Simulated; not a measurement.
**FeSi32 (cell charge +1, with a compensating background) (cell with a defect): density, localisation and related maps**

Input file:

```
crystal:
  lattice:
    - [-5.4700937642, 5.4700937642, -5.4700937642]
    - [5.4700937642, -5.4700937642, -5.4700937642]
    - [-5.4700937642, -5.4700937642, 5.4700937642]
  atoms:
    - { symbol: Si, position: [0.5, 0.0, 0.25] }
    - { symbol: Si, position: [0.25, 0.0, 0.5] }
    - { symbol: Si, position: [0.0, 0.0, 0.75] }
    - { symbol: Si, position: [0.75, 0.75, 0.25] }
    - { symbol: Si, position: [0.75, 0.0, 0.0] }
    - { symbol: Si, position: [0.5, 0.75, 0.5] }
    - { symbol: Si, position: [0.25, 0.75, 0.75] }
    - { symbol: Si, position: [0.0, 0.5, 0.25] }
    - { symbol: Si, position: [0.0, 0.75, 0.0] }
    - { symbol: Si, position: [0.75, 0.5, 0.5] }
    - { symbol: Si, position: [0.5, 0.5, 0.75] }
    - { symbol: Si, position: [0.25, 0.25, 0.25] }
    - { symbol: Si, position: [0.25, 0.5, 0.0] }
    - { symbol: Si, position: [0.0, 0.25, 0.5] }
    - { symbol: Si, position: [0.75, 0.25, 0.75] }
    - { symbol: Si, position: [0.5, 0.25, 0.0] }
    - { symbol: Si, position: [0.75, 0.25, 0.5] }
    - { symbol: Si, position: [0.5, 0.25, 0.75] }
    - { symbol: Si, position: [0.25, 0.25, 0.0] }
    - { symbol: Si, position: [0.0, 0.0, 0.5] }
    - { symbol: Si, position: [0.0, 0.25, 0.25] }
    - { symbol: Si, position: [0.75, 0.0, 0.75] }
    - { symbol: Si, position: [0.5, 0.0, 0.0] }
    - { symbol: Si, position: [0.25, 0.75, 0.5] }
    - { symbol: Si, position: [0.25, 0.0, 0.25] }
    - { symbol: Si, position: [0.0, 0.75, 0.75] }
    - { symbol: Si, position: [0.75, 0.75, 0.0] }
    - { symbol: Si, position: [0.5, 0.5, 0.5] }
    - { symbol: Si, position: [0.5, 0.75, 0.25] }
    - { symbol: Si, position: [0.25, 0.5, 0.75] }
    - { symbol: Si, position: [0.0, 0.5, 0.0] }
    - { symbol: Si, position: [0.75, 0.5, 0.25] }
    - { symbol: Fe, position: [-0.0126019475, 0.0031671648, -0.0089547886], spin: 4.0 }
total_charge: 1
basis:
  ecutwfc: 420
  xc_grid: 2
kpoints:
  mp_grid: { grid: [2, 2, 2], shift: [0.5, 0.5, 0.5] }
hamiltonian:
  xc: pbe
scf:
  occupations: { method: gaussian, width: 0.02 }
output:
  forces: true
  stress: false
  eigenvalues: true
  populations: true
  write_density: true
  write_potential: true
  elf: true
  volumetric_format: npy
magnetization:
  spin_polarized: true
relax:
  adjacent_minimum: "off"
  f_tol: 0.02
  max_steps: 60
```

Command:

```sh
dft run input.yaml --threads 4 --pin off --max-ram 10240MiB --backend cpu --events-out ev --progress --plain --runs-dir out
```

The fields are those of the relaxed geometry.

Spin-polarised.

These are results of DFT PBE, scalar-relativistic, plane waves, PAW, not measurements.

Core electrons are frozen (PAW), and the valence fields are smoothed inside the atomic spheres.

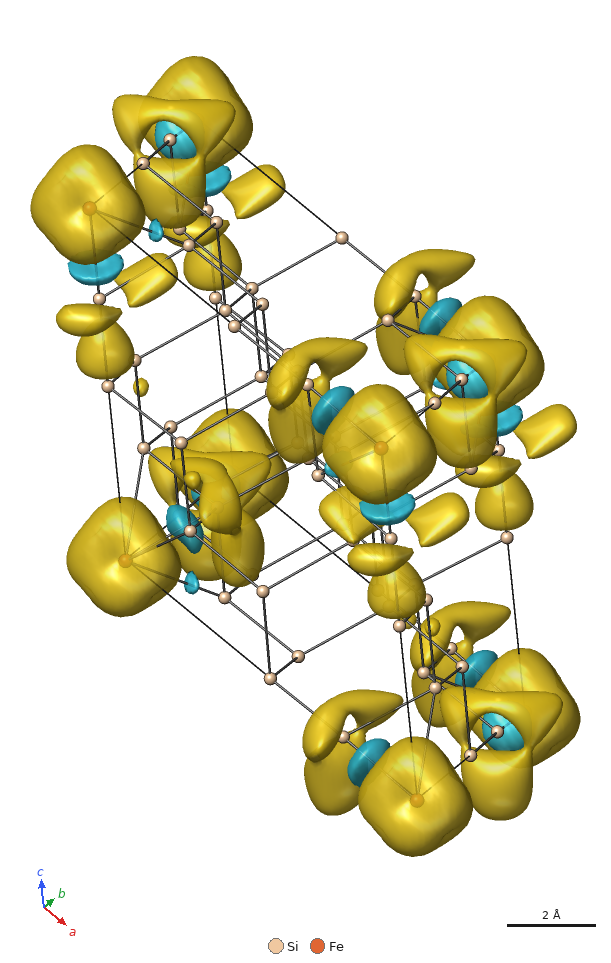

Figure 1. Isosurfaces of the spin density at +0.01 (yellow) and −0.01 e/Å³ (cyan), seen slightly off an axis. Sticks mark near contacts.

**Describe the spin distribution.**

The largest spin moments sit on Fe: +2.3 μB in one cell of 33 atoms: a single local moment. The cell of the calculation (33 atoms) carries 3.0 μB of net spin moment.

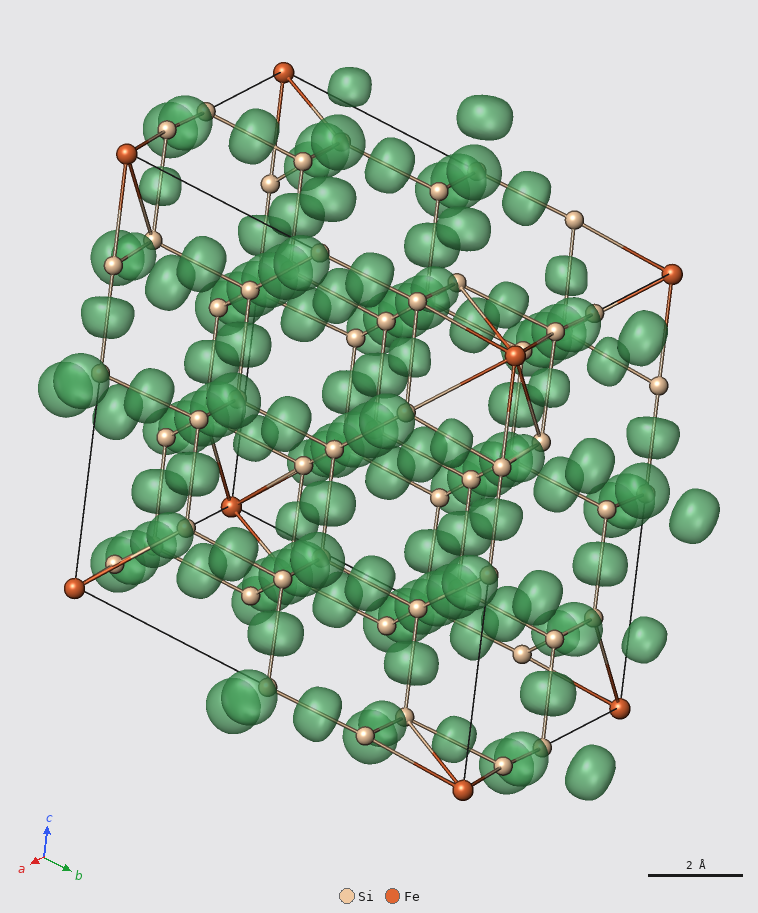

Figure 2. Isosurface of the ELF at 0.85 (green), seen slightly off an axis. Only the valence region is drawn (cores and ρ < 0.01 e/Å³ removed). Sticks mark near contacts.

**Where are the electrons localised?**

At this value the surface marks out 64 regions between bonded Si–Si atoms (shared pairs), counted in one cell of 33 atoms. Any copies at cell faces, edges or corners count once. Along the contacts the grid gives the following. Si–Si (2.35 Å): the ELF peaks at about 0.95 between the atoms. Fe–Si (2.42 Å): the ELF peaks at about 0.60 in the valence shell of Si, 0.9 Å from its nucleus, and is about 0.40 at the midpoint.

Time and hardware: the PBE relaxation behind this (33 atoms in its input) took 4.7 min of wall time on 4 threads of Arm Neoverse V1, with a peak memory of 1.8 GiB. The host was shared, and the program was a development build.
